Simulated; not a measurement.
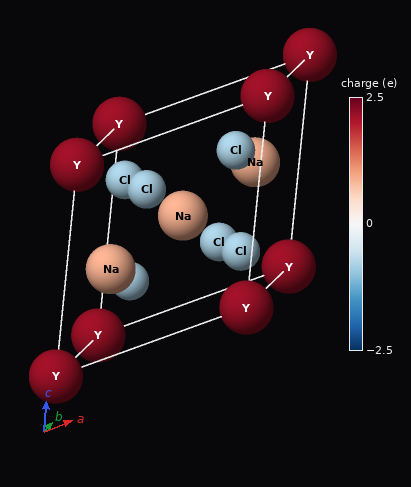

Spheres-only model, viewed slightly off an axis. The cell (the run's own, in a reduced setting) is outlined; an atom on or near a face, edge or corner is repeated at each equivalent position. The atoms of this Na₃YCl₆ cell are coloured by their Bader charge.

Calculation details: DFT PBE, scalar-relativistic, plane waves, PAW; E_cut = 420 eV, k-points about 0.18 Å⁻¹ apart, Gaussian smearing of 0.02 eV, no spin polarisation.

Q: Give the charges by element.

A: Most positive: Y; most negative: Cl. Charges: about Na +0.9 e; Y +2.1 e; Cl -0.8 e. The transfer is large, as in an ionic solid.

The cell started as a structure listed in the Materials Project. Earlier steps of the study may have refined or changed the cell and positions. It was run through an electronic-structure code as a DFT input.

A run of the PBE single point behind this (10 atoms in its input) took 1.9 min of wall time on 2 threads of Arm Neoverse V2, with a peak memory of 1.5 GiB. The host was shared with other jobs. The program was a development build.
